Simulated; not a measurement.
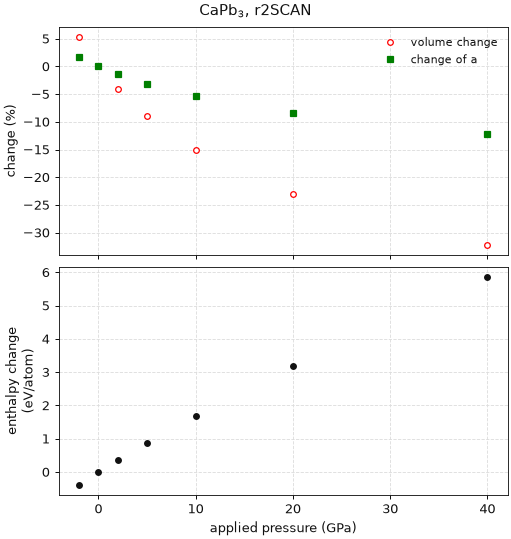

Plotted: volume change, change of a and enthalpy change against applied pressure for CaPb₃, space group Pm-3m (No. 221).

Starting cell:
```yaml
crystal:
  lattice:
    - [4.91400, 0.00000, 0.00000]
    - [0.00000, 4.91400, 0.00000]
    - [0.00000, 0.00000, 4.91400]
  atoms:
    - { symbol: Ca, position: [0.00000, 0.00000, 0.00000] }
    - { symbol: Pb, position: [0.00000, 0.50000, 0.50000] }
    - { symbol: Pb, position: [0.50000, 0.00000, 0.50000] }
    - { symbol: Pb, position: [0.50000, 0.50000, 0.00000] }
```

How it was computed, with an electronic-structure code: volume, enthalpy and cell of a crystal along a series of hydrostatic pressures at zero temperature, keeping its symmetry; changes are against the given cell; the k mesh follows the cell and the gap; plane waves with PAW datasets, Γ-centred k mesh; energies extrapolated to zero smearing. Level: r2SCAN, no spin polarisation.

- wave cutoff: 500 eV
- occupations: Gaussian
- k mesh at zero pressure: 10×10×10
- smearing width at zero pressure: 0.1 eV

The change of b equals the change of a; the change of c equals the change of a.

What does the volume change do across the range?

It falls from 5.28 % at applied pressure −2 GPa to −32.16 % at 40 GPa.

Read off the course of the change of a.

It falls from 1.73 % at applied pressure −2 GPa to −12.13 % at 40 GPa.

The computed values:

| applied pressure (GPa) | volume change (%) | change of a (%) | enthalpy change (eV/atom) |
| --- | --- | --- | --- |
| −2 | 5.28 | 1.73 | −0.38 |
| 0 | 0.00 | 0.00 | 0.00 |
| 2 | −4.14 | −1.40 | 0.36 |
| 5 | −9.01 | −3.10 | 0.88 |
| 10 | −15.01 | −5.28 | 1.69 |
| 20 | −23.00 | −8.34 | 3.19 |
| 40 | −32.16 | −12.13 | 5.85 |

Run times: 7 timed runs behind this (inputs of 4 atoms) took 79 s to 1.7 min of wall time each (median 88 s), on one thread of Intel Xeon Platinum 8259CL (Skylake/Cascade Lake). For example: r2SCAN cell relaxation, 91 s. Launch command: `dft run input.yaml --threads 1 --pin off --max-ram 2560MiB --backend cpu --events-out ev --progress --plain --runs-dir out`. The hosts were shared, and the program was a development build.
